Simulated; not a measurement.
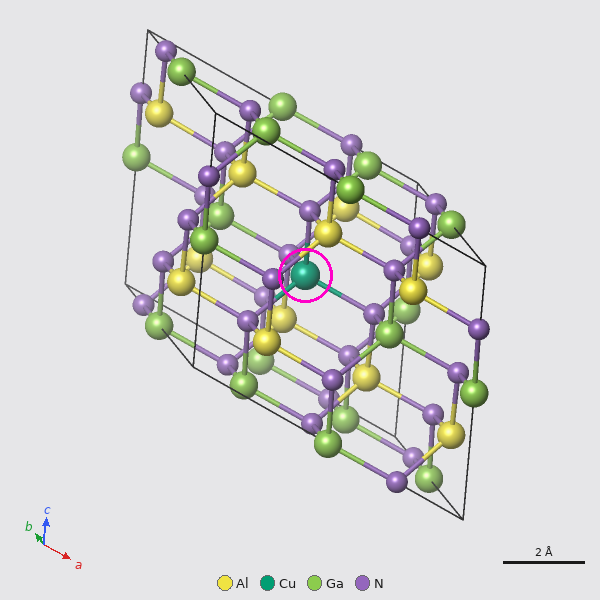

Drawn in the ball-and-stick manner and seen slightly off an axis. The supercell is outlined; an atom on or near a face, edge or corner is repeated at each equivalent position. The host is AlGaN$_{2}$, in a cell of 32 sites, and the cell carries a charge of +1. A ring marks the defect's site.

**What kind of defect was put in?**

Copper on a gallium site (a substitutional impurity). It is bonded to four N in a tetrahedral arrangement at about 2.0 Å.

The calculation used an electronic-structure code, DFT PBE, scalar-relativistic, plane waves, PAW, with plane-wave cutoff 420 eV, a 2×2×2 mesh of k-points, Gaussian smearing of 0.01 eV, collinear spins.

**Is there a net spin in the supercell?**

Yes, a net moment of 3.0 μB per cell in this solution.

The atoms were relaxed in the host's cell with DFT PBE, scalar-relativistic, plane waves, PAW.

The PBE relaxation behind this (32 atoms in its input) took 22 s (wall time) on 4 threads of Intel Xeon 6975P-C (Granite Rapids), with a peak memory of 1.4 GiB. The machine was shared with other jobs. The program was a development build.
